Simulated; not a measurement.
## Electronic structure of Mo₂N in real space

```
CELL_PARAMETERS angstrom
-2.88057 0.00000 0.00000
0.00000 4.98929 0.00000
1.44029 -0.83155 -4.99083
ATOMIC_POSITIONS crystal
Mo 0.63575 0.87858 0.27150
Mo 0.13575 0.37858 0.27150
Mo 0.86425 0.62142 0.72850
Mo 0.36425 0.12142 0.72850
N 0.50000 0.50000 0.00000
N 0.00000 0.00000 0.00000
```

Space group R-3m; a cell that goes back to a database of computed crystals (as listed there, or changed since), not necessarily the ambient phase; computed without spin polarisation.

Method: DFT r2SCAN, scalar-relativistic, plane waves, PAW.

Core electrons are frozen (PAW), and the valence fields are smoothed inside the atomic spheres.

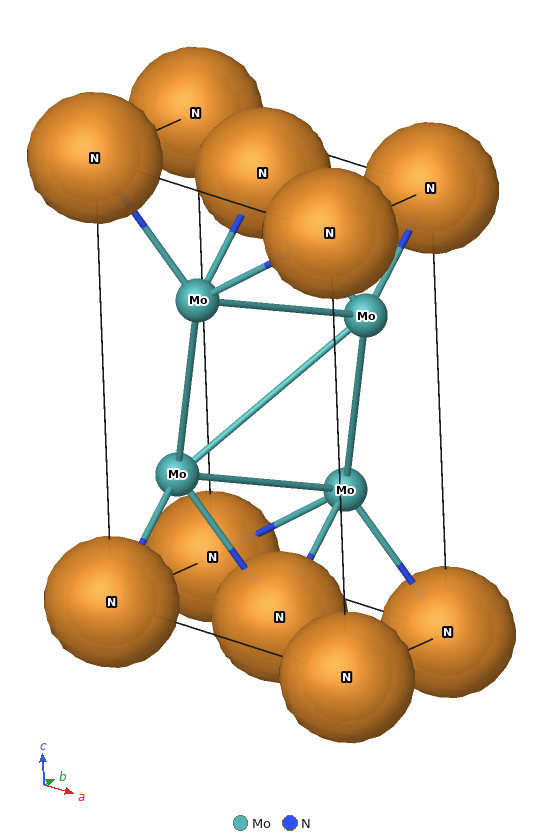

Figure 1. Isosurface of the electron localisation function at 0.75 (orange), seen slightly off an axis. Only the valence region is drawn (cores and ρ < 0.01 e/Å³ removed). Sticks mark near contacts.

### Where are the electrons localised?

The ELF exceeds this value in two regions wrapped around N (the valence shell of each), counted in one cell of 6 atoms. Regions shared between cells count once. Along the contacts the grid gives the following. Mo–N (2.15 Å): the ELF peaks at about 0.80 in the valence shell of N, 0.6 Å from its nucleus, and drops to about 0.20 between the two atoms. Mo–Mo (2.82 Å): the ELF is about 0.40 at the midpoint.

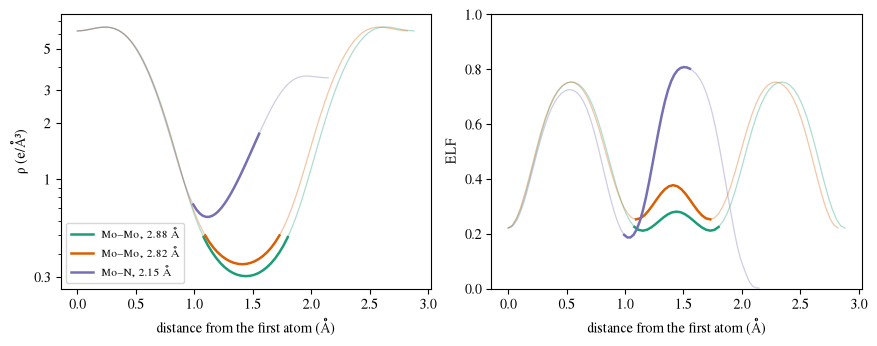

Figure 2. Valence charge density (pseudo) and ELF along straight lines between neighbouring atoms. Thin, pale parts lie inside the atomic spheres.

### What can be read from the curves?

Mo–Mo (2.88 Å): ρ is about 0.3 e/Å³ halfway; the ELF is about 0.30 at the midpoint; no shared electron pair shows on this line.
Mo–Mo (2.82 Å): ρ at the midpoint is about 0.35 e/Å³; the ELF is about 0.40 at the midpoint.
Mo–N (2.15 Å): the density is about 0.64 e/Å³ at the midpoint; the ELF peaks at about 0.80 in the valence shell of N, 0.6 Å from its nucleus, and drops to about 0.20 between the two atoms.

### Metal or insulator at this level of theory?

It has no gap at the Fermi level in this calculation; for some compounds with open d or f shells that is a failure of the functional, or of the magnetic order tried, and not a property.

Time and hardware: the r2SCAN single point behind this (6 atoms in its input) took 28 s of wall time on 2 threads of Intel Xeon 6975P-C (Granite Rapids), with a peak memory of 1.1 GiB. Command: `dft run input.yaml --threads 2 --pin off --max-ram 5120MiB --backend cpu --events-out ev --progress --plain --runs-dir out`. The host was shared, so the time is rough. The program was a development build.
